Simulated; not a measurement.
System: Cu, space group Fm-3m (No. 225).

Structure:
```
CELL_PARAMETERS angstrom
0.00000 -1.80750 -1.80750
0.00000 1.80750 -1.80750
3.61500 0.00000 0.00000
ATOMIC_POSITIONS crystal
Cu 0.50000 0.50000 0.50000
Cu 0.00000 0.00000 0.00000
```

Displacement pattern for amplitude 1 (x, y, z for each atom, in the order of the cell):
| atom | x | y | z |
| --- | --- | --- | --- |
| Cu1 | 0.00 | 0.71 | 0.71 |
| Cu2 | 0.00 | −0.71 | −0.71 |

Computed with an electronic-structure code: a normal mode of the cell frozen into a crystal at growing amplitude, by plane-wave density functional theory with PAW datasets, free energies less that of the undisturbed cell; scalar-relativistic. Level: PBEsol, no spin polarisation.

wave cutoff 420 eV; k mesh 18×18×14; occupations Gaussian; smearing width 0.15 eV; k shift (0, 0, 0) (mesh steps); start as given.

The points at mode amplitude −0.225, −0.075, 0.15 and 0.3 follow from computed ones by symmetry.

Describe the result: the energy change and force along the mode against mode amplitude. The mode amplitude takes the values −0.3000, −0.2250, −0.1500, −0.0750, 0.0000, 0.0375, 0.0750, 0.1125, 0.1500, 0.1875, 0.2250, 0.2625, 0.3000 Å.

The energy rises on both sides of the starting structure, which is therefore the lowest of these points. The energy change is 509.9 meV/cell at mode amplitude −0.3000 Å and 509.9 meV/cell at 0.3000 Å; the lowest computed point is at mode amplitude 0.0000 Å (0.0 meV/cell), and no other minimum shows. The force along the mode falls from 2.88 eV/Å at mode amplitude −0.3000 Å to −2.88 eV/Å at 0.3000 Å, and changes sign near 0.000 Å. The harmonic force constant k (E = k x²/2 near the start) is 13 eV/Å². The phonon wavenumber is 167 cm⁻¹.

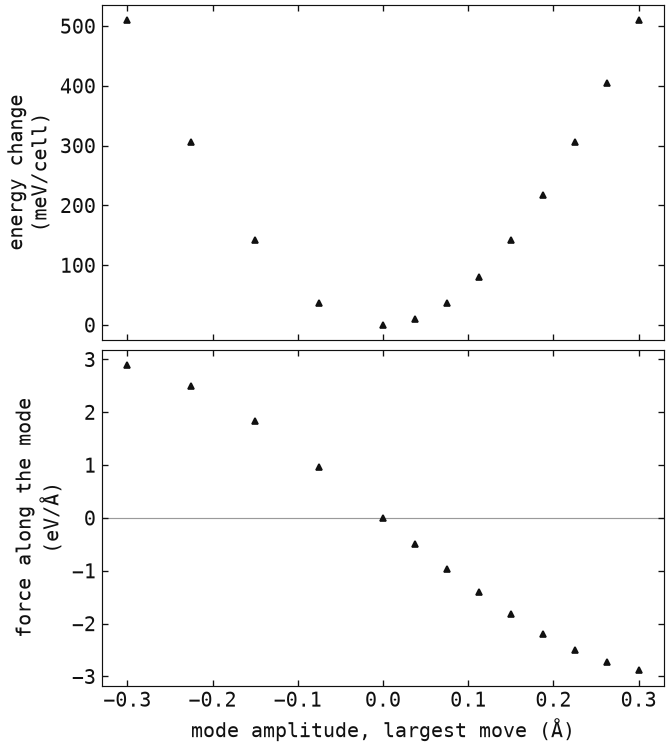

Keep in mind: reference crystal is not relaxed.

Cost: 9 of the runs behind this (PBEsol single point; inputs of 2 atoms) took 2.1 to 5.2 s of wall time each (median 3.9 s), on 2 threads of AMD EPYC 9R45 (Zen 5). Launch command: `dft run input.yaml --threads 2 --pin off --max-ram 5120MiB --backend cpu --events-out ev --progress --plain --runs-dir out`. The hosts were shared, so the times are rough. The program was a development build.
